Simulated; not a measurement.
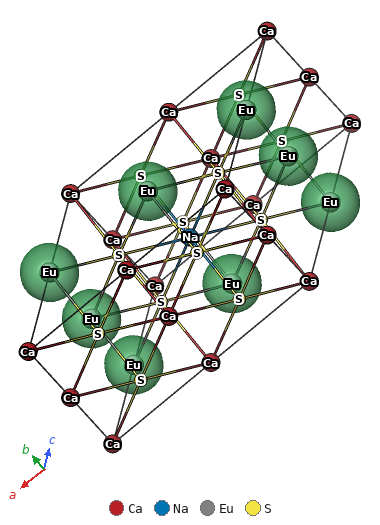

Figure 1: NaCa$_{4}$Eu$_{3}$S$_{8}$ (cell with a defect). Isosurfaces of the magnetisation density (up minus down) at +0.15 (green) and −0.15 e/Å³ (red), seen at an oblique angle. Sticks mark near contacts.

The SCF solution may not be the lowest one; Hubbard U of 6 eV on Eu f only; spin-polarised.

Method: DFT PBE+U, scalar-relativistic, plane waves, PAW.

Core electrons are frozen (PAW), and the valence fields are smoothed inside the atomic spheres.

```
Ca Na Eu S
1.0
     0.00000   -8.28542    0.00000
     8.28542    0.00000    0.00000
    -4.14271    4.14271    5.85926
Ca Na Eu S
4 1 3 8
Cartesian
  8.2809 -0.0053 0.0040
  -0.0026 -4.1460 0.0083
  4.1409 -0.0028 0.0060
  4.1404 -4.1490 0.0038
  2.0735 -2.0752 2.9299
  2.0673 2.0660 2.9368
  -2.0743 -2.0764 2.9365
  6.2106 2.0679 2.9344
  -0.0295 -4.1742 2.9359
  -0.0318 0.0225 2.9354
  4.1647 -4.1742 2.9337
  4.1670 0.0234 2.9369
  -2.0742 2.0674 5.8462
  2.0656 -6.2196 0.0069
  6.2099 -2.0756 0.0077
  6.2090 -6.2171 0.0224
```

Q: Which atoms carry the moments, and with what signs?

A: The largest spin moments sit on Eu: +6.7 μB (×3) in one cell of 16 atoms, with smaller moments on other sites: S (up to −0.12 μB): parallel moments (a ferromagnetic arrangement) in this solution. The cell of the calculation (16 atoms) carries 20.0 μB of net spin moment. Only one sign reaches the isovalue.

Time and hardware: the PBE+U relaxation behind this (16 atoms in its input) took 5.2 min on 8 threads of AMD EPYC 7R43 (Zen 3), with a peak memory of 2.6 GiB. The command was `dft run input.yaml --threads 8 --pin off --max-ram 14336MiB --backend cpu --events-out ev --progress --plain --runs-dir out`. The host was shared with other jobs. The program was a development build.
